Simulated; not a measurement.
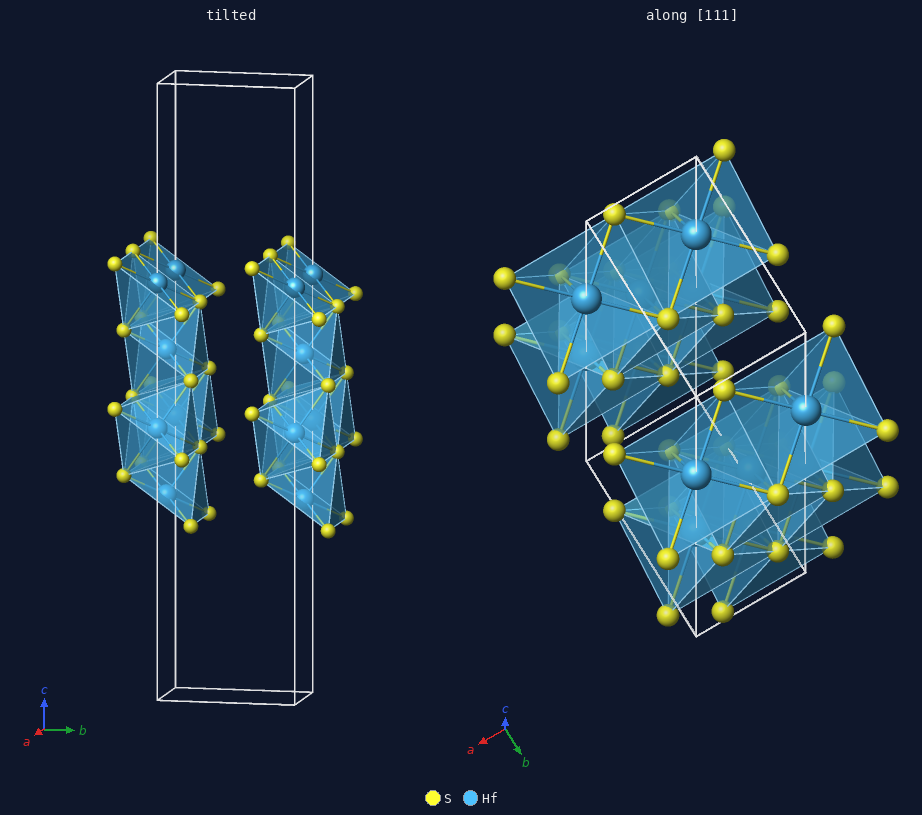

A polyhedral picture of a crystal structure, seen slightly off an axis and along [111]. One simulation cell is framed, with atoms on its boundary repeated. Some atoms of the next cells are drawn as well.

Formula: HfS2. With Z = 4, the cell contains 4 Hf, 8 S. Hf takes two kinds of site: two a cell with five S in a square pyramidal arrangement; two a cell with six S in an octahedral arrangement. Some metal-metal contacts may not be counted. Numbers of contacts at bonding distance: S 2 to 3 (mean 2.8). Some metal-metal contacts may not be counted. The bonds build HfS2 chains along [100].

Provenance: a structure based on an entry of the Materials Project, from which, or from its relaxed cell, a slab was cut. Earlier steps of the study may have refined or changed the cell and positions. It was run through an electronic-structure code as a DFT input.

At this level of theory the cell isn't at rest (forces up to 2.3 eV/Å), so its distances can differ from those at equilibrium, the more so the softer the solid.

The PBEsol single point behind this (12 atoms in its input) took 39 s (wall time) on one thread of Intel Xeon 6975P-C (Granite Rapids), with a peak memory of 0.92 GiB. The host was shared, so the time is rough. The program was a development build.
